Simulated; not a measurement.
NaRhO2, space group R-3m:H (No. 166), a = 3.094 Å, b = 3.094 Å, c = 15.473 Å, α = 90.00°, β = 90.00°, γ = 120.00°

```json
{"site": "Na", "Wyckoff": "3a", "x": "0.0000", "y": "0.0000", "z": "0.0000"}
{"site": "Rh", "Wyckoff": "3b", "x": "0.6667", "y": "0.3333", "z": "0.8333"}
{"site": "O", "Wyckoff": "6c", "x": "0.0000", "y": "0.0000", "z": "0.7674"}
```

Origin: coordinates from a relaxation with DFT, HSE06, plane waves, PAW.

**Describe the coordination of Rh.**

RhO6: a slightly distorted octahedron (coordination number 6, S = 0.93; next best trigonal prism, S = 16.6). Bonds: 6 × Rh–O 2.06 Å. The next neighbour, not counted, lies at 3.09 Å.

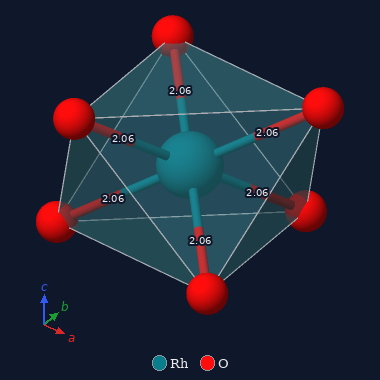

The polyhedron about Rh. Shape measures S are computed against regular polyhedra or, for capped shapes, the nearer of the equal-edge and equal-bond forms.

Time and hardware: the HSE06 relaxation behind this (4 atoms in its input) took 3.6 min on 2 threads of Arm Neoverse V1, with a peak memory of 1.8 GiB. The host was shared, and the program was a development build.
